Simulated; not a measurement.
## Geometry relaxation, with input and output: Co (part 1 of 3)

Co (6 atoms in the cell), computed with DFT r2SCAN, scalar-relativistic, plane waves, PAW, spin-polarised.

The structure derives from a Materials Project entry. Figures and captions count atoms from 1; the log counts them from 0 in places.

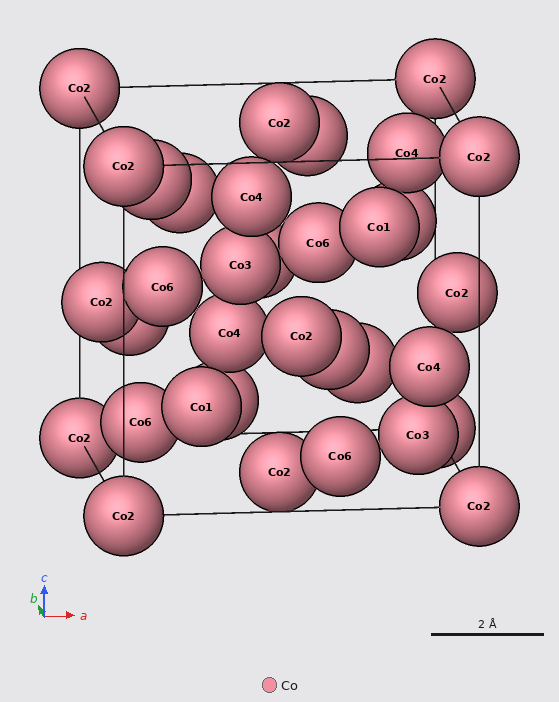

The starting structure (spheres-only view of the cell 4 times as large as that of the calculation, set on its symmetry axes, seen at an oblique angle; atoms are numbered from 1 in the order of the input). An atom can appear more than once, as a periodic image.

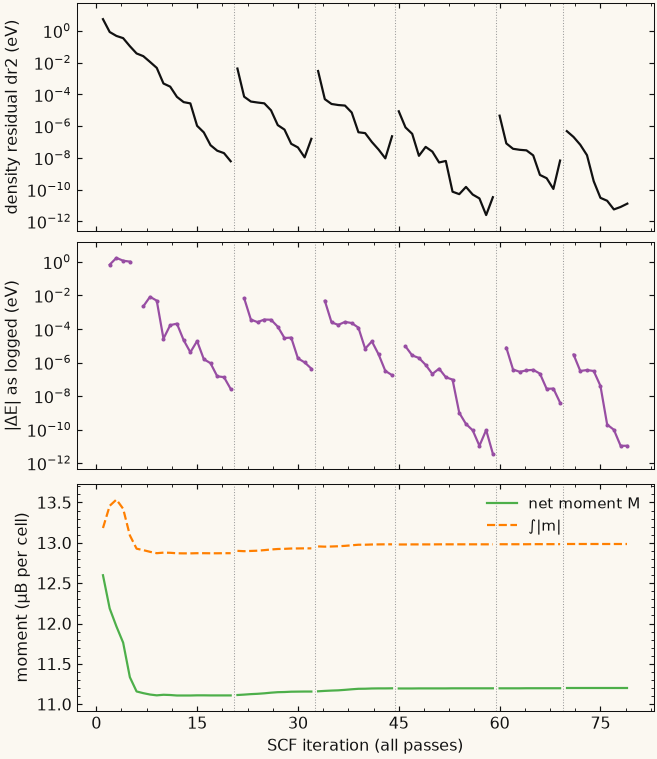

Convergence of the self-consistent field: density residual dr2, size of the energy change and magnetic moment against the SCF iteration. The dotted lines part the SCF passes of the relaxation: geometry steps, rejected trials and re-solves on a re-selected basis. The 6 passes take 10 to 20 iterations each, 79 in all. The net moment goes from 12.6 to 11.2 μB per cell.

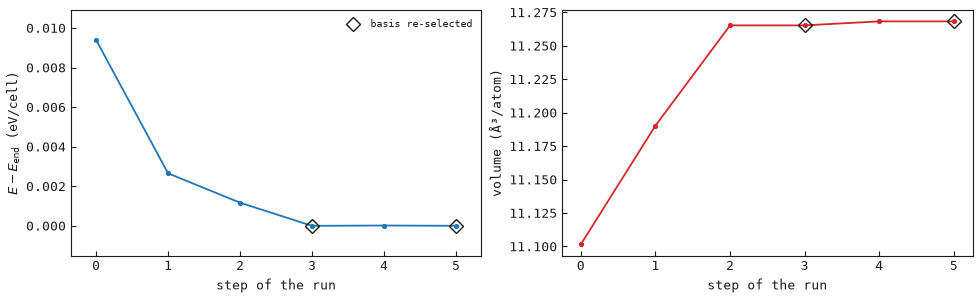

Progress of the relaxation, step by step (the first geometry is step 0 here and step 1 in the log). No atom moves by more than 0.005 Å relative to the cell. Over 3 geometry steps the energy falls by 9.4 meV per cell of the calculation. All forces vanish by symmetry, so only the cell relaxes. The pressure goes from 3.04 to 0.00 GPa. The energy change given includes the shifts at the re-selections in mid-walk, which come without any move. A last SCF at the same geometry on a re-selected plane-wave basis shifts the energy by next to nothing (0.0 meV per cell of the calculation).

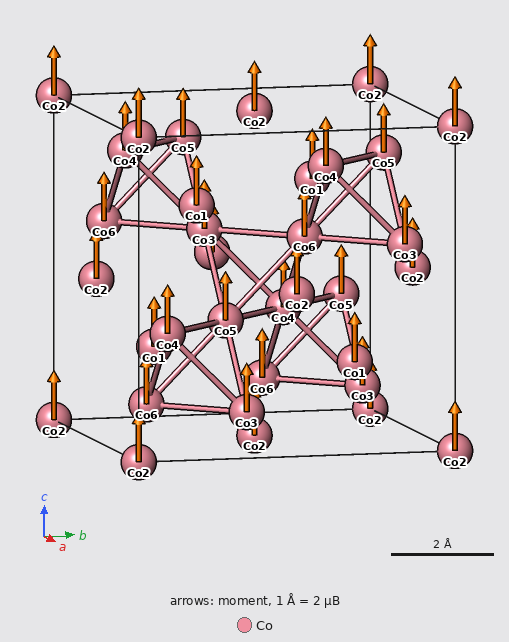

Magnetic moments of the sites as orange arrows (ball-and-stick view of the cell 4 times as large as that of the calculation, set on its symmetry axes, seen slightly off an axis; atoms are numbered from 1 in the order of the input); small moments hardly show. The run is collinear, so the axis drawn is arbitrary. Site moments: Co1, Co2 (2.02 μB); Co3, Co4, Co5, Co6 (1.99 μB). They are counted near the atoms and needn't add up to the moment of the cell.

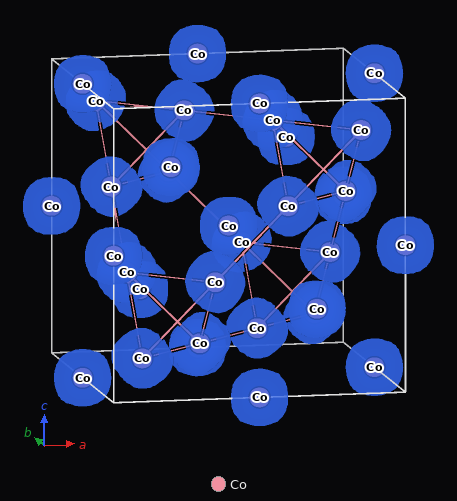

Isosurface of the spin density (up minus down) at +0.4 e/Å³ (blue), seen slightly off an axis. Sticks mark near contacts. The outline is the cell set on symmetry axes. The cell of the calculation (6 atoms) carries 11.2 μB net. The fields are those of the smooth PAW valence density.

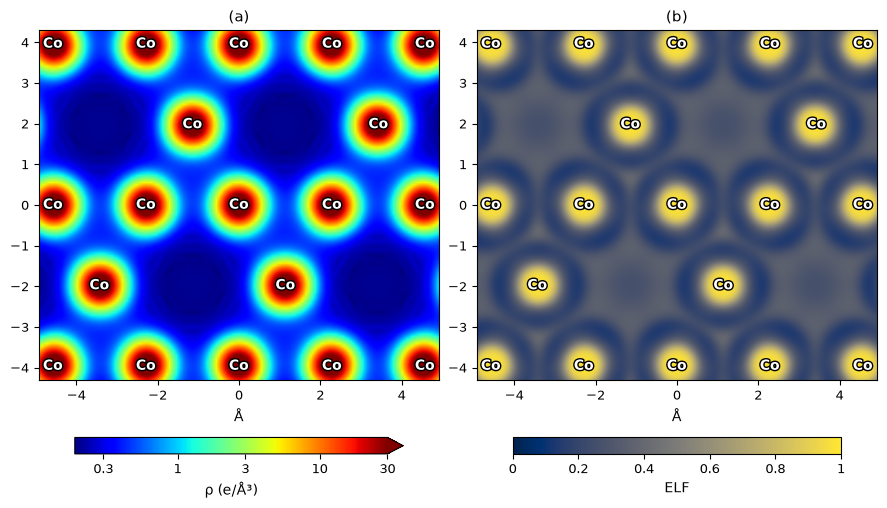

(a) valence pseudo-density; (b) electron localisation function on the (111) plane of the conventional cell. Atoms in the plane: Co. Co–Co (2.29 Å): ρ at the midpoint is about 0.48 e/Å³; the ELF is about 0.25 at the midpoint; no localised pair between them. Away from the nuclei the density in this plane falls to 0.19 e/Å³ at its lowest. The strong features right at Co lie inside the PAW spheres (semicore, d or f shells) and say nothing about bonding.

The input that produced these results follows, with the program's output.

Input
```yaml
crystal:
  lattice:
    - [0.0, 3.21737176, 3.21737176]
    - [3.21737176, 0.0, 3.21737176]
    - [3.21737176, 3.21737176, 0.0]
  atoms:
    - { symbol: Co, position: [0.25, 0.25, 0.25], spin: 2.21 }
    - { symbol: Co, position: [0.0, 0.0, 0.0], spin: 2.21 }
    - { symbol: Co, position: [0.625, 0.625, 0.125], spin: 2.19 }
    - { symbol: Co, position: [0.625, 0.125, 0.625], spin: 2.19 }
    - { symbol: Co, position: [0.125, 0.625, 0.625], spin: 2.19 }
    - { symbol: Co, position: [0.625, 0.625, 0.625], spin: 2.19 }
basis:
  ecutwfc: 500
kpoints:
  mp_grid: { grid: [10, 10, 10] }
hamiltonian:
  xc: r2scan
scf:
  occupations: { method: gaussian, width: 0.1 }
output:
  forces: true
  stress: true
  eigenvalues: true
  populations: true
  write_density: true
  write_potential: true
  elf: true
  volumetric_format: npy
magnetization:
  spin_polarized: true
relax:
  adjacent_minimum: "off"
  f_tol: 0.005
  max_steps: 80
  cell: { stress_tol: 0.05 }
```

Run as:
```bash
dft run input.yaml --threads 2 --pin off --max-ram 5120MiB --backend cpu --events-out ev --progress --plain --runs-dir out
```

The program's output
```
Engine: dft, aarch64-unknown-linux-gnu
Pseudopotentials: kind: paw
Pseudopotential: Co, paw, valence charge 17, recommended cutoff 500 eV (meta_gga), Co.paw
Functional definition: r2SCAN
  parameter k0 = 0.174
  parameter k1 = 0.065
  parameter a1 = 4.9479
  exchange = r2scan_x(k0 = k0, k1 = k1, a1 = a1)
  correlation = r2scan_c
Crystal: 6 atoms, lattice volume = 66.609 Å³
Basis set: ecut = 500 eV, 1687 PW (Γ), exchange–correlation on 144×144×144 points (64 copies of the dense FFT grid, shifted against one another)
Bands: 70, of which v1, the nominal top of the filled ones, is band 51 counted from 1 (50 counted from 0)
Symmetry: 48 space group operations
Space group: Fd-3m (ITA 227), of the structure as read, at distance tolerance 4.1e-5 Å
Magnetic group: BNS 227.128 (UNI 1630), of the structure as read, at distance tolerance 4.1e-5 Å
k-points: 47 of 1000
Non-local potential: Co, projectors of the file, l = 0: 3, l = 1: 2, l = 2: 3, l = 3: 1
PAW form: soft (Blöchl's): semilocal exchange-correlation on the pseudo side does not see the compensation charge
PAW frozen core: Co, regenerated for the run's functional (the file was generated under x = pbe(κ = 0.804, μ = 0.2195149727645171), c = pbe(β = 0.06672455060314922))
PAW one-centre angular grid: Co, 590 points (default); XC on 160 Gauss nodes
Initial density: superposition of atomic densities (chi_scale 0.1, normalization cell)
Starting moments: Σ|m| = 13.18 μB on 6 of 6 sites
Initial wavefunctions: pseudopotential atomic-orbital guess
Functional: x = r2scan, c = r2scan; τ floored in thin density (d = 2e-4 eV/Å³)
```
